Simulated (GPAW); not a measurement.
# In (P6_3/mmc) in GPAW: reference runs

How does In come out in PBE? The cell is run as given and disturbed.

Program: GPAW 26.7.0. These are calculated values, not measurements. Logs are shortened: lines on timing, memory, paths and dates and some standing lists are left out, and cuts for length are marked. The log counts tension as positive stress, the text compression.

## (1) Starting point

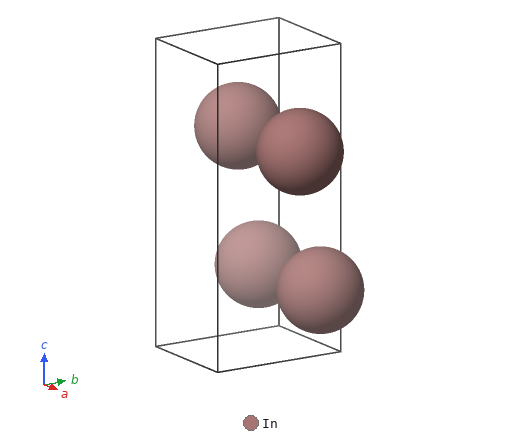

The structure, seen slightly off an axis (indium brown).

This isn't the form of In at room conditions, which is tetragonal.

## (2) Single point, PBE

Contents of run.py:

```python
from ase import Atoms
from ase.dft.bandgap import bandgap
from ase.io import write
from ase.units import Bohr, GPa
from gpaw import GPAW, PW
from gpaw.elf import elf_from_dft_calculation

atoms = Atoms(['In', 'In'],
              cell=[[3.335484782, 0.0, 0.0],
                    [-1.667742391, 2.8886145552, 0.0],
                    [0.0, 0.0, 5.50914292]],
              scaled_positions=[[0.6666666667, 0.3333333333, 0.75],
                                [0.3333333333, 0.6666666667, 0.25]],
              pbc=True)

calc = GPAW(mode=PW(600),
            xc='PBE',
            kpts={'size': (9, 9, 5), 'gamma': True},
            occupations={'name': 'fermi-dirac', 'width': 0.05},
            nbands=23,
            convergence={'density': 1e-05, 'energy': 1e-05},
            maxiter=150,
            txt='gpaw.txt')
atoms.calc = calc
energy = atoms.get_potential_energy()
forces = atoms.get_forces()
stress = atoms.get_stress()
calc.write('gs.gpw')
write('result.traj', atoms)
print(f'Energy: {energy:.6f} eV')
print('Forces (eV/A):')
print(forces.round(4))
print('Stress (GPa):', (stress / GPa).round(3))
print('Fermi level:', round(calc.get_fermi_level(), 4), 'eV')
print(f'Gap: {bandgap(calc)[0]:.4f} eV, direct: {bandgap(calc, direct=True)[0]:.4f} eV')

# fields on the real-space grid
write('density.cube', atoms, data=calc.get_pseudo_density() * Bohr**3)
write('potential.cube', atoms, data=calc.get_electrostatic_potential())
write('elf.cube', atoms, data=elf_from_dft_calculation(calc).data)
```

Potentials or basis: GPAW PAW data sets (gpaw-data 1.2.1), pw.

Launch:

```console
OMP_NUM_THREADS=1 python run.py
```

gpaw.txt:

```text
__  _  _
 | _ |_)|_||  |
 |__||  | ||/\| - 26.7.0

Input parameters:
  mode=PW(ecut=600.0),
  convergence={'density': 1e-05, 'energy': 1e-05},
  kpts=MonkhorstPack(size=(9, 9, 5), gamma=True),
  maxiter=150,
  nbands=23,
  occupations=Occupations(name='fermi-dirac', width=0.05),
  xc=XC(name='PBE')

Diagonalizing LCAO Hamiltonian
Converting LCAO to pw mode

           In

        In

Atoms  # Å, Bohr magnetons
|   | symbol |         x |        y |        z |    initial magnetic moments |
|---|--------|-----------|----------|----------|-----------------------------|
| 0 |     In |  1.667742 | 0.962872 | 4.131857 | ( 0.0000,  0.0000,  0.0000) |
| 1 |     In | -0.000000 | 1.925743 | 1.377286 | ( 0.0000,  0.0000,  0.0000) |

Unit cell  # Å
| periodic |         x |        y |        z |  lengths |     angles |
|----------|-----------|----------|----------|----------|------------|
|      yes |  3.335485 | 0.000000 | 0.000000 | 3.335485 |  90.000000 |
|      yes | -1.667742 | 2.888615 | 0.000000 | 3.335485 |  90.000000 |
|      yes |  0.000000 | 0.000000 | 5.509143 | 5.509143 | 120.000000 |

Number of symmetries: 12
Symmetry operations  # r_c * U_cc + t_c -> r_c
|    | kind |            matrix            |
|----|------|------------------------------|
|  0 |  σ   |  1, 1, 0,  0,-1, 0,  0, 0, 1 |
|  1 |  S6  |  1, 1, 0, -1, 0, 0,  0, 0,-1 |
|  2 |  E   |  1, 0, 0,  0, 1, 0,  0, 0, 1 |
|  3 |  C2  |  1, 0, 0, -1,-1, 0,  0, 0,-1 |
|  4 |  C2  |  0, 1, 0,  1, 0, 0,  0, 0,-1 |
|  5 |  C3  |  0, 1, 0, -1,-1, 0,  0, 0, 1 |
|  6 |  S6  |  0,-1, 0,  1, 1, 0,  0, 0,-1 |
|  7 |  σ   |  0,-1, 0, -1, 0, 0,  0, 0, 1 |
|  8 |  σ   | -1, 0, 0,  1, 1, 0,  0, 0, 1 |
|  9 |  i   | -1, 0, 0,  0,-1, 0,  0, 0,-1 |
| 10 |  C3  | -1,-1, 0,  1, 0, 0,  0, 0, 1 |
| 11 |  C2  | -1,-1, 0,  0, 1, 0,  0, 0,-1 |

BZ-sampling:
  Number of BZ points: 405
  Number of IBZ points: 50

  Monkhorst-Pack size: [9, 9, 5]
  Monkhorst-Pack shift: [0, 0, 0]

K-points  # in reciprocal-cell coordinates
|     |                                coordinates |     weight |
|-----|--------------------------------------------|------------|
|   0 | (  0.00000000,   0.00000000,   0.00000000) | 0.00246914 |
|   1 | (  0.00000000,   0.00000000,   0.20000000) | 0.00493827 |
|   2 | (  0.00000000,   0.00000000,   0.40000000) | 0.00493827 |
|   3 | (  0.11111111,   0.00000000,  -0.40000000) | 0.01481481 |
|   4 | (  0.11111111,   0.00000000,  -0.20000000) | 0.01481481 |
|   5 | (  0.11111111,   0.00000000,   0.00000000) | 0.01481481 |
|   6 | (  0.11111111,   0.00000000,   0.20000000) | 0.01481481 |
|   7 | (  0.11111111,   0.00000000,   0.40000000) | 0.01481481 |
|   8 | (  0.22222222,  -0.11111111,   0.00000000) | 0.01481481 |
|   9 | (  0.22222222,  -0.11111111,   0.20000000) | 0.02962963 |
| ... |                                            |            |
|  49 | (  0.44444444,   0.44444444,   0.40000000) | 0.02962963 |

Plane wave coefficients: 1789
Cutoff: 600.0 eV

Spin-components: 1 (collinear spins)
Bands:           23
Projectors:      12
Spin-degeneracy: 2
Datatype:        complex128

Parallelization:
  kpt:    1
  domain: 1
  band:   1

Density:
  Valence electrons: 26.0
  Components: 1
  Grid points: [20 20 32]
  Charge: 0.0  # |e|

Potential:
  Grid points: [20 20 32]

species:
  In:
    name:    Indium
    Z:       49.0
    valence: 13
    core:    36
    charge:  0.0  # [|e|]
    compensation charges:
      type: gauss
      rc: 0.36  # [Å]
      lmax: 2
    cutoffs:
      filter: 2.09  # [Å]
      core: 2.48  # [Å]
    projectors
    | kind |    occ | energy [eV] | rcut [Å] |
    |------|--------|-------------|----------|
    |   5s |  2.000 |      -8.203 |    1.185 |
    |   5p |  1.000 |      -2.521 |    1.244 |
    |   4d | 10.000 |     -18.629 |    1.148 |
    |    s |        |      19.008 |    1.185 |
    |    p |        |      24.691 |    1.244 |
    |    d |        |       8.583 |    1.148 |

    Using partial waves for In as LCAO basis

Reference energy: -319950.839320  # eV

eigensolver:
  PPCG
  Converge bands: occupied
  niter=2

density mixing:
  MSR1-Mixer
  Pratt-step length: 0.05
  Maximum mixing coefficient: 0.75
  Old densities: 10
  SVD Regularization: 0.005
  Good broyden scale: 1.0
  Trust region scale: 1.0
  Backstep threshold: 4.0
  History deletion threshold: 6.0
  Fourier metric: weight=20.0, sigma=0.015

occupation numbers:
  Fermi-Dirac:
    width: 0.0500  # eV

poisson solver:
  ecut: 4800.0  # eV

xc functional:
  name: PBE with 2 nearest neighbor stencil

convergence criteria:
[... 6 lines left out ...]
|iter     | |      energy | eigst |  dens |
|---------|-|-------------|-------|-------|
|iter:   1| |   -5.577716 | -0.41 |       |
|iter:   2| |   -5.571467 | -2.32 | -1.58 |
|iter:   3| |   -5.519261 | -2.53 | -1.61 |
|iter:   4| |   -5.517975 | -3.41 | -2.06 |
|iter:   5| |   -5.518209 | -4.35 | -2.67 |
|iter:   6| |   -5.518220c| -6.15 | -3.63 |
|iter:   7| |   -5.518222c| -7.08 | -4.20 |
|iter:   8| |   -5.518222c| -7.56c| -4.70 |
|iter:   9| |   -5.518222c| -8.01c| -5.42c|

Converged in 9 steps
Energy contributions relative to reference atoms: (reference = -319950.839320)

Energy contributions:
  Kinetic:          22.974107
  Coulomb:         -21.055326
  Zero:              0.326753
  External:          0.000000
  Xc:               -7.756991
  Entropy:          -0.013531
  Spinorbit:         0.000000
  ----------------------------
  Free energy:      -5.524988
  Extrapolated:     -5.518222

dipole moment: (-0.000000, -0.000000, -0.000001)  # |e|*Ang

Fermi level: 6.873
Eigenvalues  # (at kpt = [0.000, 0.000, 0.000])
| band index |      eig [eV] | occ [0-2] |
|------------|---------------|-----------|
|          0 |        -7.770 |     2.000 |
|        ... |               |           |
|          5 |        -7.659 |     2.000 |
|          6 |        -7.586 |     2.000 |
|          7 |        -7.586 |     2.000 |
|          8 |        -7.405 |     2.000 |
|          9 |        -7.405 |     2.000 |
|         10 |        -2.622 |     2.000 |
[... 8 lines left out ...]
|         19 |        18.230 |     0.000 |
|         20 |        20.639 |     0.000 |
|        ... |               |           |
|         22 |        21.125 |     0.000 |

No gap
No difference between direct/indirect transitions

Forces  # eV/Ang
|       x |        y |        z |
|---------|----------|----------|
| 0.00000 |  0.00000 |  0.00007 |  # In   0
| 0.00000 | -0.00000 | -0.00007 |  # In   1

Stress tensor  # eV/Ang^3
|         x |         y |         z |
|-----------|-----------|-----------|
| -0.007903 | -0.000000 |  0.000000 |
| -0.000000 | -0.007903 |  0.000000 |
|  0.000000 |  0.000000 | -0.005765 |

# Writing to gs.gpw (mode='')
```

It took 24 s on 1 thread of Arm Neoverse V2, shared host; peak memory 0.18 GiB.

What came out:

| Item | Value |
| --- | --- |
| Free energy | -5.5250 eV |
| Pressure | 1.2 GPa |
| Band gap on the k mesh | none (metal or under the smearing width) |

Stress tensor (GPa, compression positive):
```
1.27 0.00 0.00
0.00 1.27 0.00
0.00 0.00 0.92
```

Levels at points of the mesh, in eV from the Fermi level:
```tsv
k point	band 11	band 12	band 13	band 14	band 15	band 16
(0.00, 0.00, 0.00)	-9.49	-4.47	-3.42	8.31	8.31	10.11
```

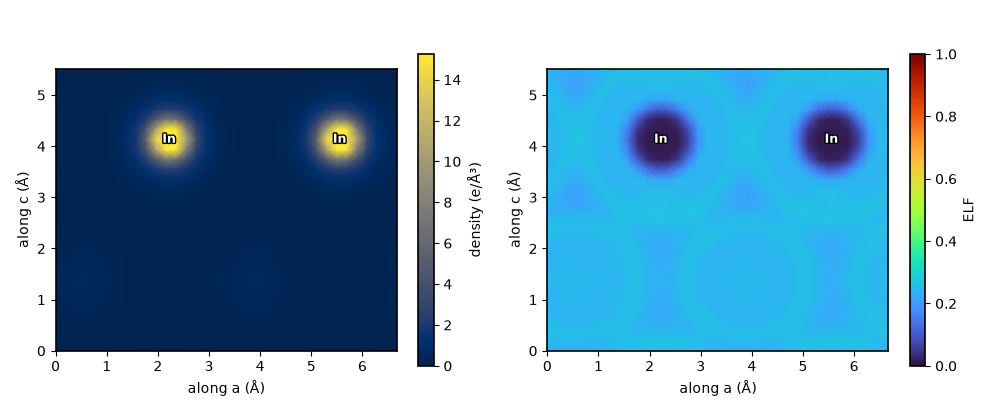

Density (left) and ELF (right) in the ac plane at y = 0.333 (fractional), which holds In. Only atoms in the plane are labelled; the density scale stops at 15.26 e/Å³. Both are smooth PAW fields of the valence electrons: close to the nuclei they are not physical.

## (3) Single point, PBE (atoms moved at random, drawn with an rms of 0.05 Å)

run.py: that of step 2 with these lines changed.

```diff
@@ -3,5 +3,4 @@
 from ase.io import write
-from ase.units import Bohr, GPa
+from ase.units import GPa
 from gpaw import GPAW, PW
-from gpaw.elf import elf_from_dft_calculation
 
@@ -11,4 +10,4 @@
                     [0.0, 0.0, 5.50914292]],
-              scaled_positions=[[0.6666666667, 0.3333333333, 0.75],
-                                [0.3333333333, 0.6666666667, 0.25]],
+              scaled_positions=[[0.670015, 0.335907, 0.749045],
+                                [0.320374, 0.680221, 0.25626]],
               pbc=True)
@@ -35,6 +34 @@
 print(f'Gap: {bandgap(calc)[0]:.4f} eV, direct: {bandgap(calc, direct=True)[0]:.4f} eV')
-
-# fields on the real-space grid
-write('density.cube', atoms, data=calc.get_pseudo_density() * Bohr**3)
-write('potential.cube', atoms, data=calc.get_electrostatic_potential())
-write('elf.cube', atoms, data=elf_from_dft_calculation(calc).data)
```

Potentials or basis: GPAW PAW data sets (gpaw-data 1.2.1), pw.

Launch:

```console
OMP_NUM_THREADS=1 python run.py
```

It took 97 s on 1 thread of Arm Neoverse V2, shared host; peak memory 0.33 GiB.

Results (log left out):

```
Free energy            : -5.5221 eV
Pressure               : 1.2 GPa
Largest force          : 0.112 eV/Å
Band gap on the k mesh : none (metal or under the smearing width)
```

Forces in eV/Å, atoms in the order of the input:
```
In  -0.015  0.006  0.111
In   0.015 -0.006 -0.111
```

Stress tensor (GPa, compression positive):
```
 1.19  0.17 -0.02
 0.17  1.36  0.01
-0.02  0.01  1.01
```

Levels at points of the mesh, in eV from the Fermi level:
```
           k point  band 9  band 10  band 11  band 12  band 13  band 14  band 15  band 16  band 17  band 18
(0.00, 0.00, 0.00)  -14.29   -14.27    -9.50    -4.47    -3.42     8.19     8.42     9.92    10.23    10.28
```
